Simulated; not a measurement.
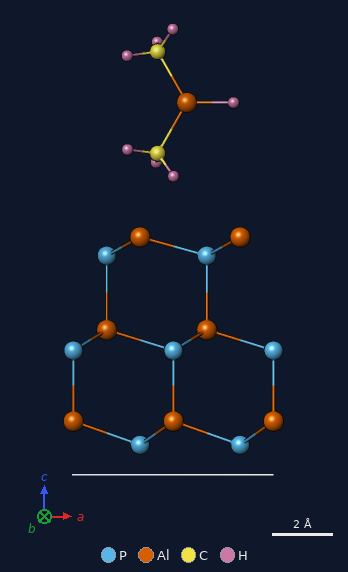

This is the input geometry for a constrained relaxation of a slab of composition Al$_{13}$P$_{12}$H$_{7}$C$_{2}$ (cut from the F-43m phase). Style: ball-and-stick. Shown: the cell of the calculation, outlined in the plane, without the vacuum (origin shifted), along the b axis.

Case: 1 AlMe2H a cell, inverted, over a hollow Al-P site. The slab is the (1 1 1) face of AlP with AlMe2H on it. 12 atoms are held fixed.

These are results of DFT PBE+D3(BJ), scalar-relativistic, plane waves, PAW, not measurements.

Input file:
```yaml
crystal:
  lattice:
    - [7.7102570176, 0.0, 0.0]
    - [-3.8551285088, 6.6772784469, 0.0]
    - [0.0, 0.0, 29.9900233045]
  atoms:
    - { symbol: P, position: [0.5, 0.0, 0.2667553779] }
    - { symbol: P, position: [0.5, 0.5, 0.2667553779] }
    - { symbol: P, position: [0.0, 0.0, 0.2667553779] }
    - { symbol: P, position: [0.0, 0.5, 0.2667553779] }
    - { symbol: Al, position: [0.1666666667, 0.8333333333, 0.2929949311] }
    - { symbol: Al, position: [0.1666666667, 0.3333333333, 0.2929949311] }
    - { symbol: Al, position: [0.6666666667, 0.8333333333, 0.2929949311] }
    - { symbol: Al, position: [0.6666666667, 0.3333333333, 0.2929949311] }
    - { symbol: P, position: [0.6666666667, 0.8333333333, 0.3717135907] }
    - { symbol: P, position: [0.6666666667, 0.3333333333, 0.3717135907] }
    - { symbol: P, position: [0.1666666667, 0.8333333333, 0.3717135907] }
    - { symbol: P, position: [0.1666666667, 0.3333333333, 0.3717135907] }
    - { symbol: Al, position: [0.3333333333, 0.6666666667, 0.3946949395] }
    - { symbol: Al, position: [0.3333333333, 0.1666666667, 0.3946949395] }
    - { symbol: Al, position: [0.8333333333, 0.6666666667, 0.3946949395] }
    - { symbol: Al, position: [0.8333333333, 0.1666666667, 0.3946949395] }
    - { symbol: P, position: [0.8333333333, 0.6666666667, 0.4773076556] }
    - { symbol: P, position: [0.8333333333, 0.1666666667, 0.4773076556] }
    - { symbol: P, position: [0.3333333333, 0.6666666667, 0.4773076556] }
    - { symbol: P, position: [0.3333333333, 0.1666666667, 0.4773076556] }
    - { symbol: Al, position: [0.5, 0.5, 0.4979120463] }
    - { symbol: Al, position: [0.5, 0.0, 0.4979120463] }
    - { symbol: Al, position: [0.0, 0.5, 0.4979120463] }
    - { symbol: Al, position: [0.0, 0.0, 0.4979120463] }
    - { symbol: Al, position: [0.7331800032, 0.9232686021, 0.647605161] }
    - { symbol: C, position: [0.5878663925, 0.868553197, 0.7042006489] }
    - { symbol: H, position: [0.5853549655, 1.0023387027, 0.7149375529] }
    - { symbol: H, position: [0.435071501, 0.7457165331, 0.6996057875] }
    - { symbol: H, position: [0.6633513128, 0.827405206, 0.7292456444] }
    - { symbol: C, position: [0.5878956674, 0.86857332, 0.5910063387] }
    - { symbol: H, position: [0.5800294244, 1.0003234826, 0.5809596643] }
    - { symbol: H, position: [0.6666666667, 0.8333333333, 0.5656012234] }
    - { symbol: H, position: [0.4370168041, 0.7417855655, 0.5952877625] }
    - { symbol: H, position: [0.9674409765, 1.0114837344, 0.647605161] }
basis:
  ecutwfc: 420
kpoints:
  mp_grid: { grid: [3, 3, 1] }
hamiltonian:
  xc: pbe
  dispersion: d3bj
scf:
  occupations: { method: gaussian, width: 0.05 }
output:
  forces: true
  eigenvalues: true
  write_density: true
  write_potential: true
  elf: true
  volumetric_format: npy
relax:
  adjacent_minimum: "off"
  f_tol: 0.04
  max_steps: 100
  constraints: [{ sites: [0, 1, 2, 3, 4, 5, 6, 7, 8, 9, 10, 11] }]
efield:
  axis: 3
  dipole_correction: true
  ramp_width: 0.04
```

Command:
```bash
dft run input.yaml --threads 2 --pin off --max-ram 5120MiB --backend cpu --events-out ev --progress --plain --runs-dir out
```

Q: Predict the outcome.

A: Over 40 geometry steps the energy falls by 2.839 eV per cell of the calculation. The largest force component left free by the constraints goes from 0.59 to 0.013 eV/Å. The largest move is that of H29, 4.87 Å at 57° to the normal (−c side). By element the largest moves are H 4.87 Å, C 3.78 Å, Al 2.92 Å, P 0.21 Å. The cell doesn't change. Among the contacts that change: Al24–H34 4.500 → 1.692 Å, Al22–H32 3.012 → 2.240 Å, Al22–C30 3.157 → 2.565 Å, Al22–H31 2.566 → 2.156 Å. New near contacts form: Al24–H34 (4.50 → 1.69 Å). Among the angles between lasting bonds that change: C30–Al25–H34 120.0° → 97.7°, C26–Al25–H34 120.0° → 98.6°, Al16–P18–Al23 105.5° → 124.2°.

After the run, drawn alike:

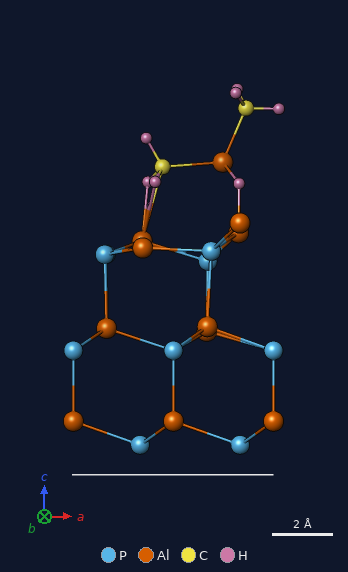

Limits of the set-up: the periodic images lie only 7.7 Å apart, so the values are limited by the cell's size.

Run time: the PBE+D3(BJ) relaxation behind this (34 atoms in its input) took 38 min (wall time) on 2 threads of Arm Neoverse V2, with a peak memory of 2.1 GiB. The host was shared, so the time is rough. The program was a development build.
